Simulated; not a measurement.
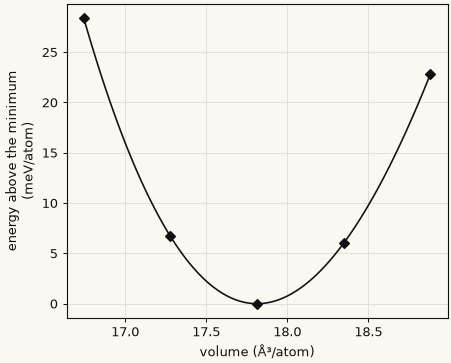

Plotted: energy above the minimum against volume.

Method: third-order Birch-Murnaghan fit to density functional energies at scaled volumes of the given relaxed cell, shape and atoms relaxed at each volume (as far as symmetry leaves them free); energies count from the fitted minimum; plane waves with PAW datasets, Γ-centred k mesh. Level: r2SCAN, no spin polarisation.

Question: For which of these solids was it computed?
A. ZrAsRu, P-62m (No. 189)
B. HfS₃, P2_1/m (No. 11)
C. ZrGeS, P4/nmm (No. 129)

Answer: C, ZrGeS: energy above the minimum from 0.0 meV/atom to 28.4 meV/atom, V0 17.81 Å³/atom, B0 127 GPa. The others give: ZrAsRu, energy above the minimum from 0.0 meV/atom to 41.3 meV/atom, V0 16.41 Å³/atom, B0 200 GPa; HfS₃, energy above the minimum from 0.0 meV/atom to 7.9 meV/atom, V0 21.22 Å³/atom, B0 23.1 GPa.

For HfS₃, limits of the calculation: pressure derivative unusual.

Cost: 12 of the runs behind this (inputs of 6 to 9 atoms) took 2 to 4.3 min of wall time each (median 3 min), on 2 threads of Arm Neoverse V1 or Arm Neoverse V2. The hosts were shared with other jobs. The program was a development build.
